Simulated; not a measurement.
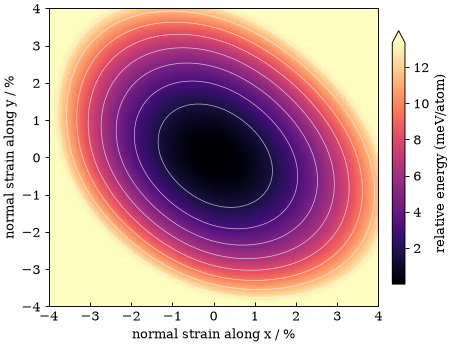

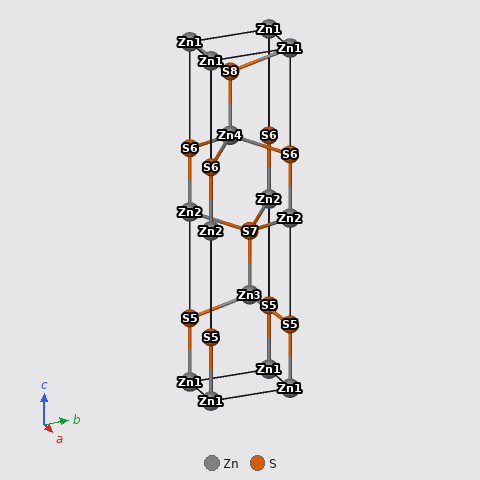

Energy landscape of ZnS (P6_3mc, No. 186; 8 atoms in the cell). The energy is mapped over two homogeneous strains (x along [1 0 0], y along [1 2 0], z along [0 0 1] of the conventional cell). Coordinates scanned: (1) normal strain along x; (2) normal strain along y. Nothing is relaxed (fractional coordinates fixed). The scan uses a 5 × 5 grid. Points are written as (first, second). All energies are given in meV/atom relative to the lowest grid point. Method: DFT PBE, scalar-relativistic, plane waves, PAW. Settings: cutoff 520 eV, k-mesh 9×9×2 in the order of the run's cell vectors, gaussian smearing 0.05 eV, no spin polarisation.

In the figure: a smooth colour map with a few white contour lines, one colour for all values above the top of the scale. Between grid points the surface is interpolated. The second picture is the structure at the lowest point

**Describe this landscape.**

The lowest grid point is at (0 %, 0 %). It is the only kind of minimum in the scanned range. The highest grid point, (−4 %, −4 %), lies 42.0 meV/atom above the lowest. Round the minimum the valley is somewhat tilted: raising normal strain along x shifts the best value of normal strain along y downwards (coupling k₁₂/√(k₁₁k₂₂) about 0.3). The gap on the k-mesh is 2.1 eV at the lowest point and runs from 1.7 to 2.3 eV over the map.

Each point was launched as `dft run input.yaml --threads 2 --pin off --max-ram 4096MiB --backend cpu --events-out ev --progress --plain --runs-dir out`. The whole map (25 points run) took 7 min on 2 threads of Arm Neoverse V2 (shared host).
